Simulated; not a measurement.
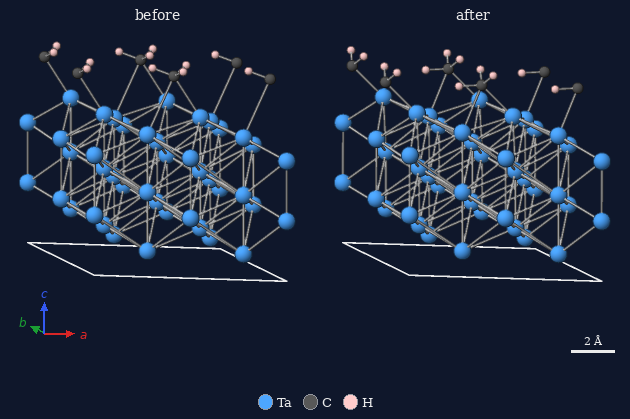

The structure of a slab of composition Ta8H3C (cut from the Im-3m phase) before (left) and after (right) a constrained relaxation, at one scale.

The picture is a ball-and-stick view of the 2 × 2 repeat of the cell, outlined in the plane, without the vacuum, seen slightly off an axis.

Case: CH3 put at a bridge Ta-Ta site. The slab is the (1 1 1) face of Ta with CH3 on it. 4 atoms are held fixed.

Method: DFT PBEsol, scalar-relativistic, plane waves, PAW. Set-up: plane-wave cutoff 420 eV; k-point mesh 6 × 6 × 1; occupations gaussian; smearing width 0.1 eV; no spin polarisation; dipole correction; atoms relaxed in a fixed cell; force threshold 0.03 eV/Å; at most 70 steps.

Summarise the run.

Answer. An H atom moves most: 1.05 Å at 42° to the normal (−c side). By element the largest moves are H 1.05 Å, C 0.55 Å, Ta 0.14 Å. The cell doesn't change. Near-neighbour distances that change, for instance: C–Ta 3.056 → 2.437 Å, C–Ta 2.474 → 2.255 Å, Ta–Ta 3.064 → 3.225 Å, Ta–Ta 2.760 → 2.634 Å. Bond angles that change, for instance: Ta–C–H 86.1° → 67.0°, Ta–C–H 82.7° → 101.7°, Ta–C–H 110.3° → 125.6°. Over 11 geometry steps the energy falls by 0.626 eV per cell of the calculation. Largest force component left free by the constraints: 1.8 eV/Å at the start, 0.027 eV/Å at the end.

Limits of the set-up: the periodic images lie only 4.6 Å apart, so the values are limited by the cell's size.

Run time: a run of the PBEsol relaxation behind this (12 atoms in its input) took 8.2 min on 4 threads of Arm Neoverse N1, with a peak memory of 1.3 GiB. Command: `dft run input.yaml --threads 4 --pin off --max-ram 10240MiB --backend cpu --events-out ev --progress --plain --runs-dir out`. The host was shared, and the program was a development build.
